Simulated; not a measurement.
## A series of single points on Ta

System: Ta (8 atoms in the cell).
Method: DFT r2SCAN, scalar-relativistic, plane waves, PAW, no spin polarisation.

The 6 runs differ only in the geometry, by a shift of atoms along one path in a fixed cell. The shift s is measured from run 4: Ta1 moves along the Cartesian direction (−0.71, −0.71, 0.00). The structure derives from an entry of the Crystallography Open Database.

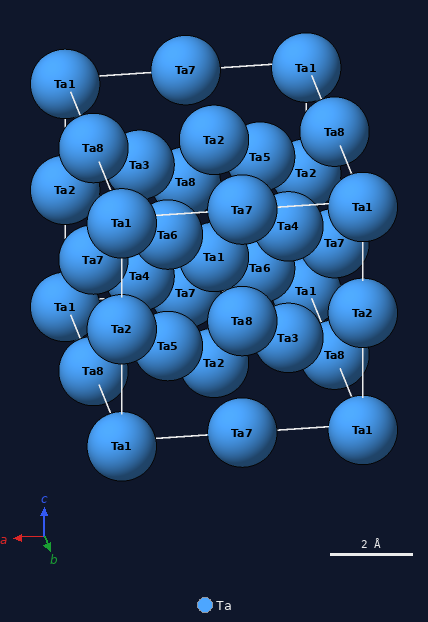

Figure 1. The structure of run 4 (spheres-only view of the cell 2 times as large as that of the calculation, set on its symmetry axes, seen at an oblique angle; atoms are numbered from 1 in the order of the input). An atom can appear more than once, as a periodic image.

**Input of run 4**
```yaml
crystal:
  lattice:
    - [0.0, 4.22, 4.22]
    - [4.22, 0.0, 4.22]
    - [4.22, 4.22, 0.0]
  atoms:
    - { symbol: Ta, position: [0.0, 0.0, -0.0251341273] }
    - { symbol: Ta, position: [0.0, 0.0, 0.5] }
    - { symbol: Ta, position: [0.0, 0.5, 0.0] }
    - { symbol: Ta, position: [0.0, 0.5, 0.5] }
    - { symbol: Ta, position: [0.5, 0.0, 0.0] }
    - { symbol: Ta, position: [0.5, 0.0, 0.5] }
    - { symbol: Ta, position: [0.5, 0.5, 0.0] }
    - { symbol: Ta, position: [0.5, 0.5, 0.5] }
basis:
  ecutwfc: 500
kpoints:
  mp_grid: { grid: [10, 10, 10] }
hamiltonian:
  xc: r2scan
scf:
  occupations: { method: gaussian, width: 0.15 }
output:
  forces: true
  stress: true
  eigenvalues: true
```

Command:
```bash
dft run input.yaml --threads 2 --pin off --max-ram 5120MiB --backend cpu --events-out ev --progress --plain --runs-dir out
```

Lattice vectors (Å) and fractional positions of run 4:
```
   0.000000    4.220000    4.220000
   4.220000    0.000000    4.220000
   4.220000    4.220000    0.000000
Ta  0.000000 -0.000000 -0.025134
Ta -0.000000  0.000000  0.500000
Ta -0.000000  0.500000  0.000000
Ta -0.000000  0.500000  0.500000
Ta  0.500000 -0.000000  0.000000
Ta  0.500000  0.000000  0.500000
Ta  0.500000  0.500000  0.000000
Ta  0.500000  0.500000  0.500000
```

Run 3 differs from it as follows:
```diff
-    - { symbol: Ta, position: [0.0, 0.0, -0.0251341273] }
+    - { symbol: Ta, position: [0.0, 0.0, -0.0083780424] }
```

**Results, with one run withheld**

| run | shift s of Ta1 (Å) | free energy per atom, from the lowest run given (meV) | pressure (GPa) | force along the path (eV/Å) |
| --- | --- | --- | --- | --- |
| 1 | −0.4500 | 42.88 | −0.45 | 2.520 |
| 2 | −0.2500 | 0.00 | −1.53 | 0.880 |
| 3 | −0.1000 | ? | ? | ? |
| 4 | 0.0000 | 6.85 | −1.36 | −1.309 |
| 5 | 0.0500 | 16.33 | −1.12 | −1.724 |
| 6 | 0.1000 | 28.37 | −0.82 | −2.125 |

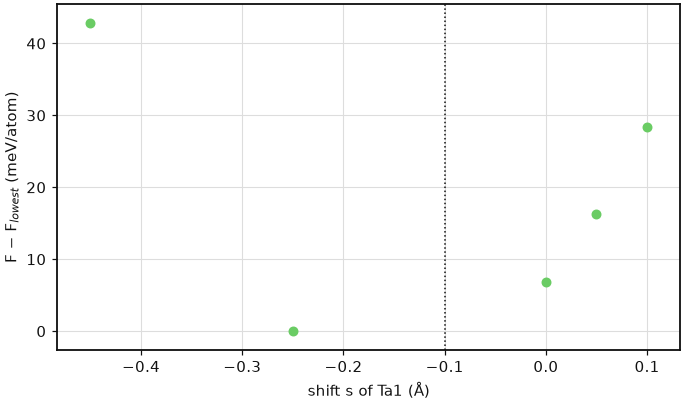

Figure 2. Free energy per atom of the runs given; the dotted line marks run 3.

What should run 3 give?

A cubic polynomial in the coordinate, fitted to the 5 runs given, misses them by at most 0.04 meV per atom. With x = s + 0.1100, it reads F = −4.4146 + 43.656 x + 536.5 x² − 3.022 x³ (meV per atom). At run 3 it gives −3.92 meV per atom, and the run itself gives −4.13. The slope of the fit gives a force −dF/ds of −0.435 eV/Å along the path (summed over the atoms that move), and the printed forces give −0.442 eV/Å. The fit has its minimum at s = −0.1507 Å.

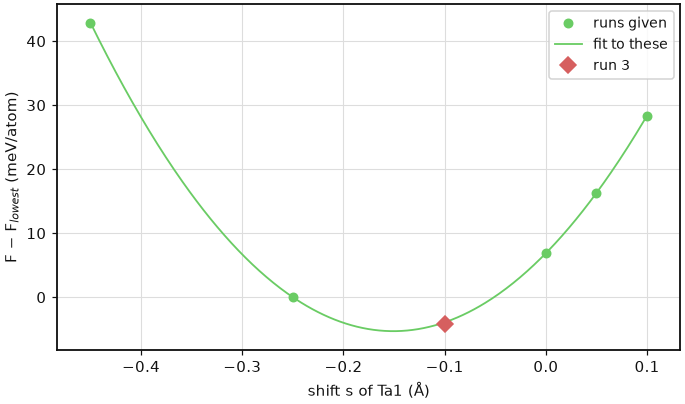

Figure 3. The fit and the withheld run.

**Output, shortened to warnings, some set-up lines, iterations and results (run 3)**
```
Basis set: ecut = 500 eV, 3839 PW (Γ), exchange–correlation on 180×180×180 points (64 copies of the dense FFT grid, shifted against one another)
Symmetry: 4 space group operations
k-points: 171 of 1000 (time reversal used)
Initial density: superposition of atomic densities (neutral atoms: chi_scale 0, normalization atom), corrected by the library's trained network
[...]
SCF iter   1: F=—  HF=-79552.493807 eV  |F-HF|=—  |Δ(HF+E_count)|=         —  Δρ=6.77e-3  dr2=2.18e-2  dr2_τ=1.27e-1  ethr=1.77e-3  ⟨swp⟩=5.5  Hψ=42005  notcnv=0
SCF iter   2: F=—  HF=-79552.631142 eV  |F-HF|=—  |Δ(HF+E_count)|=   1.37e-1  Δρ=4.75e-3  dr2=1.28e-2  dr2_τ=2.63e-3  ethr=2.09e-5  ⟨swp⟩=2.0  Hψ=20524  notcnv=0
SCF iter   3: F=—  HF=-79552.642248 eV  |F-HF|=—  |Δ(HF+E_count)|=   1.11e-2  Δρ=3.79e-4  dr2=1.57e-4  dr2_τ=1.39e-4  ethr=1.23e-5  ⟨swp⟩=3.0  Hψ=20827  notcnv=0
SCF iter   4: F=—  HF=-79552.642368 eV  |F-HF|=—  |Δ(HF+E_count)|=   1.20e-4  Δρ=1.48e-4  dr2=2.94e-5  dr2_τ=1.48e-6  ethr=1.51e-7  ⟨swp⟩=2.0  Hψ=13844  notcnv=0
SCF iter   5: F=—  HF=-79552.642528 eV  |F-HF|=—  |Δ(HF+E_count)|=   1.61e-4  Δρ=2.74e-5  dr2=1.93e-6  dr2_τ=4.32e-7  ethr=2.82e-8  ⟨swp⟩=2.9  Hψ=19780  notcnv=0
SCF iter   6: F=-79552.642529 eV  HF=-79552.642529 eV  |F-HF|=2.58e-8  |Δ(HF+E_count)|=   6.12e-8  Δρ=7.48e-6  dr2=8.01e-8  dr2_τ=1.37e-8  ethr=9.62e-11  ⟨swp⟩=9.2  Hψ=48331  …
SCF 1 converged in 6 iterations: F = -79552.642529 eV  dr2 = 8.01e-8
SCF converged after 6 iterations
Free energy (F): -79552.642529 eV
Harris-Foulkes:  -79552.642529 eV  (|F-HF|=2.58e-8)
Internal energy: -79552.543311 eV  (E = F + TS)
E sigma→0 (E₀):  -79552.592920 eV
Entropy (-TS):   -0.099218 eV (-12.402 meV/atom)
Fermi energy:    18.011017 eV
--- Per-component energies (eV) ---
  E_band       = -1026.092939
  E_kinetic    = 2925.154380
  E_local      = -4571.158482  (includes V_loc(G=0)·N_el)
  E_nonlocal   = 113.931813
  E_hartree    = 1573.549804
  E_xc         = -1631.733729
  E_vxc        = -1770.317619  (∫ρ·V_xc dr)
  E_paw        = -67381.053101  (= ΣΔE_a)
  E_vpaw       = -959.569953  (= ΣTr[D̂ρ^β])
  E_aug_tail   = 0.000661  (compensation charges beyond the density's cutoff)
  E_vtau       = 88.771463  (kinetic-family band-sum trace: ∫τ·v_τ [+ j·A + Jᵃ·Aᵃ] dr)
  E_ewald      = -10575.184415
  E_core_change = -6.050242  (= ΣΔE_core)
  E_smearing   = -0.099218  (= −TS)
  E_closure    = 0.000000  (closes the sum)
  Σ components = -79552.642529   (vs F -79552.642529, Δ=0.00e0)
--- Forces (eV/Å), atoms counted from 1 ---
  atom   1  Ta     0.31242706     0.31242706     0.00000000
  atom   2  Ta    -0.20874162    -0.20874162     0.00000000
  atom   3  Ta    -0.07573464    -0.00539765    -0.13180067
  atom   4  Ta    -0.00539765    -0.07573464     0.13180067
  atom   5  Ta    -0.00539765    -0.07573464    -0.13180067
  atom   6  Ta    -0.07573464    -0.00539765     0.13180067
  atom   7  Ta     0.05613047     0.05613047     0.00000000
  atom   8  Ta     0.00244477     0.00244477     0.00000000
  max |Σ_I F_I| component: 3.92e-6 eV/Å
--- Stress (GPa, compression-positive) ---
       -1.637682       0.003835      -0.000000
        0.003835      -1.637682       0.000000
       -0.000000       0.000000      -1.633793
  P = ⅓ Tr σ = -1.6364 GPa (-16.364 kbar)
```

Notes: Spin–orbit coupling is left out, which matters for Ta.

Run times: 6 timed runs behind this (r2SCAN single point; inputs of 8 atoms) needed 43 to 57 s of wall time each (median 46 s), on 2 threads of virtual AMD Turin (Zen 5). The hosts were shared, so the times are rough. The program was a development build.
